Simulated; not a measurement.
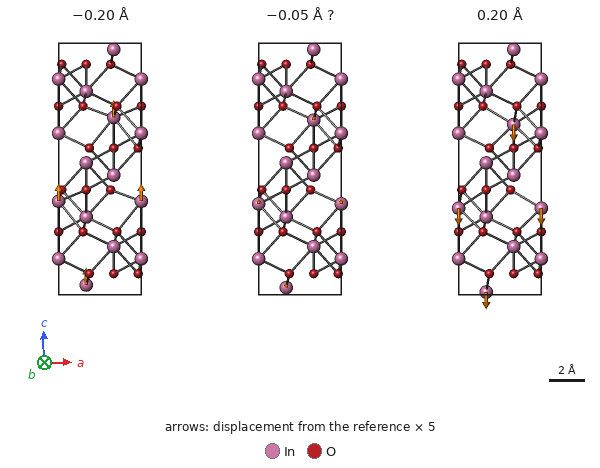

A scan of a crystal of In2O3 (R-3c): an In atom (one in each cell of 10 atoms) is moved towards the nearest copy of atom 2 (In) at 3.095 Å, all else fixed. A ball-and-stick model of the conventional cell (3 times the calculation's cell), seen along the b axis. Orange arrows: displacements from the reference. Lengths and directions refer to the drawn axes.

Computed with an electronic-structure code, DFT LDA, scalar-relativistic, plane waves, PAW. Set-up: plane-wave cutoff 420 eV; k-point mesh 6 × 6 × 6; occupations gaussian; smearing width 0.05 eV; no spin polarisation. Energies (free energies at the smearing named) are counted from the relaxed crystal.

| displacement (Å) | ΔE (meV/cell) |
| --- | --- |
| −0.200 | 222 |
| −0.150 | 131 |
| −0.100 | 61 |
| −0.050 | ? |
| 0.000 | 0 |
| 0.050 | 17 |
| 0.100 | 71 |
| 0.150 | 165 |
| 0.175 | 229 |
| 0.200 | 305 |

Estimate the missing energy from the other rows, and compare with the calculation.

Answer. A straight line between the two neighbours gives 30 meV/cell. A cubic through the four nearest rows (−0.150, −0.100, 0.000, 0.050) gives, with Lagrange weights, (−0.1667)(131) + (0.6667)(61) + (0.6667)(0) + (−0.1667)(17) = 16 meV/cell. The calculation gives 16 meV/cell, so the cubic is right to the digits shown and the straight line 14 meV/cell too high, as the curve bends upwards here.

The whole profile:

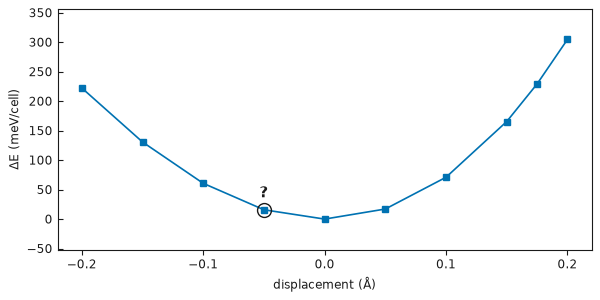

Run times: 10 of the runs behind this (LDA single point; inputs of 10 atoms) needed 24 to 34 s of wall time each (median 26 s), on 2 threads of Intel Xeon at 2.5 GHz (Skylake/Cascade Lake). Launch command: `dft run input.yaml --threads 2 --pin off --max-ram 5120MiB --backend cpu --events-out ev --progress --plain --runs-dir out`. The hosts were shared, and the program was a development build.
